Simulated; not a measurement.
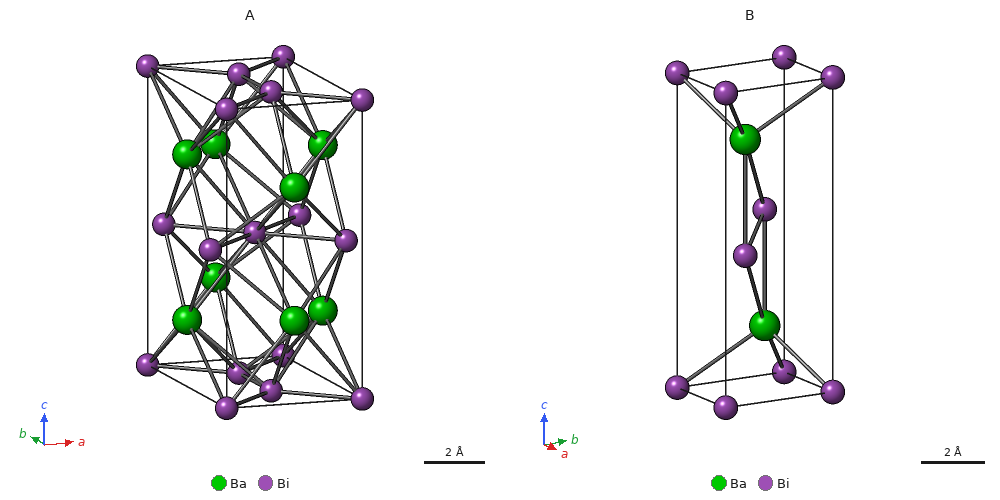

Two structures of Ba$_{2}$Bi$_{3}$, each relaxed to rest (conventional cells in solid outline, small ones repeated, not to one scale). Method: DFT PBE, scalar-relativistic, plane waves, PAW, without spin polarisation.

Question: What are A and B?

Answer: A: 10 atoms a cell on a body-centred orthorhombic lattice, Immm. B: 5 atoms a cell on a primitive hexagonal lattice, P-3m1.

Question: Which structure is more stable?

Answer: A is lower, by 140 meV/atom at this level of theory (energies at zero smearing). Volumes: A 39.7, B 46.3 Å³/atom.

One or both may be structure types tried for this composition rather than known phases.

Run times: of two timed runs behind this, the shorter took 2.4 min of wall time and the longer 13 min, on one thread of Arm Neoverse V1 or Intel Xeon at 2.5 GHz (Skylake/Cascade Lake). Shared hosts; development build.
